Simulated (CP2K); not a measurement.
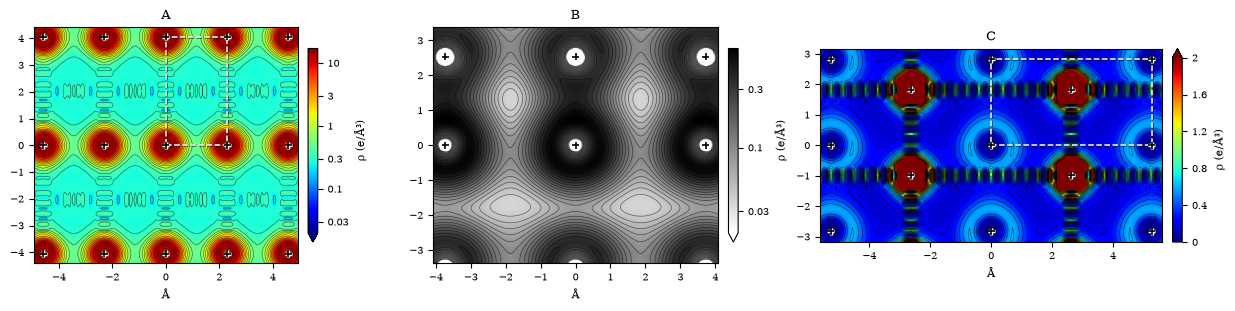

The valence electron density of 3 systems, each on a plane through atoms (crosses mark nuclei in the plane).

Computed with Kohn-Sham DFT of a periodic cell, PBE, GTH-PBE with UZH-TZVP basis (CP2K 2026.2).

System 1: GaAs, the (100) plane of the conventional cell. Space group Pmm2; a cell that goes back to a database of computed crystals (as listed there, or changed since), not necessarily the ambient phase.

```
As Ga
1.0
     2.67506    0.00000    0.00000
     0.00000    5.26948    0.00000
     0.00000    0.00000    2.82210
As Ga
1 1
Cartesian
  0.0000 0.0000 0.0017
  0.0000 2.6347 1.8326
```

System 2: Cr, the (010) plane of the conventional cell. Space group Cmcm; a cell that goes back to a database of computed crystals (as listed there, or changed since), not necessarily the ambient phase; computed pressure about 8 GPa in this cell; spin-polarised, but the moments vanished.

```
Cr
1.0
     0.96721    2.08024    0.00000
    -4.47409    2.08024    0.00000
     0.00000    0.00000    4.06431
Cr
4
Cartesian
  -0.5793 0.2693 3.0482
  -2.3327 2.3496 3.0482
  -3.8948 1.8109 1.0161
  -1.1742 1.8109 1.0161
```

System 3: GeAs, the (010) plane of the conventional cell. Space group I4mm; a cell that goes back to a database of computed crystals (as listed there, or changed since), not necessarily the ambient phase.

```cif
data_structure
_symmetry_space_group_name_H-M 'P 1'
_symmetry_Int_Tables_number 1
_cell_length_a 3.7332
_cell_length_b 3.7332
_cell_length_c 6.0581
_cell_angle_alpha 90.000
_cell_angle_beta 90.000
_cell_angle_gamma 90.000
_cell_volume 84.43
loop_
_atom_site_label
_atom_site_type_symbol
_atom_site_fract_x
_atom_site_fract_y
_atom_site_fract_z
_atom_site_occupancy
As1 As 0.00000 0.00000 0.58405 1
As2 As 0.50000 0.50000 0.08405 1
Ge1 Ge 0.50000 0.50000 0.50195 1
Ge2 Ge 0.00000 0.00000 0.00195 1
```

Question: Match each panel to its system.

Answer: Panel A is system 2, Cr: the plane holds Cr. Cr–Cr (2.29 Å): the density is about 0.5 e/Å³ at the midpoint. Panel B is system 3, GeAs: the plane holds As and Ge. Ge–As (2.53 Å): ρ at the midpoint is about 0.44 e/Å³. Panel C is system 1, GaAs: the plane holds As and Ga. Ga–As (2.82 Å): ρ is about 0.26 e/Å³ halfway, with its minimum of 0.23 e/Å³ about 1.2 Å from Ga.

Time and hardware: 3 timed runs behind this (PBE single point; inputs of 2 atoms) took 24 s to 12 min of wall time each, on one thread of Arm Neoverse V1 or Arm Neoverse V2. Launch command of the longest: `OMP_NUM_THREADS=1 cp2k.psmp -i cr_scf.inp -o cr_scf.out`. The hosts were shared, so the times are rough.
